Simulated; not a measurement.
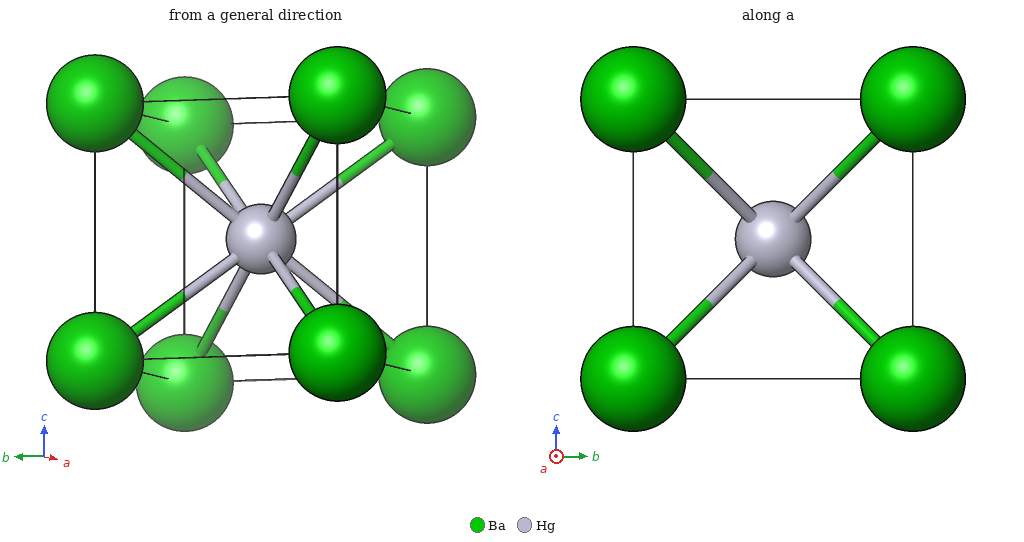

Shown here is a ball-and-stick view of the crystal, taken from a general direction and along the a axis. One conventional unit cell is framed, with atoms on its boundary repeated.

The box has a = 4.10 Å, b = 4.10 Å, c = 4.10 Å, α = 90.00°, β = 90.00°, γ = 90.00°.

> Read off the composition.

BaHg. The cell holds 1 Ba, 1 Hg, counting shared atoms by their share.

> Give the space group.

Pm-3m (No. 221), with Ba on 1a and Hg on 1b.

> What is the name of this structure type?

Caesium chloride (CsCl, B2) type.

> Which atoms are bonded to Hg?

Each Hg has eight Ba in a cubic arrangement at about 3.5 Å.

> Does the bonding give isolated units, chains, sheets or a framework?

The bonds build a three-dimensional framework.

It goes back to a structure listed in the Materials Project. The cell was then strained or its atoms displaced on purpose. It was run through an electronic-structure code as a DFT input.

Timing: the PBEsol single point behind this (2 atoms in its input) needed 11 s of wall time on one thread (processor not recorded). Launch command: `dft run input.yaml --threads 1 --pin off --max-ram 1331MiB --backend cpu --events-out ev --progress --plain --runs-dir out`. The program was a development build.
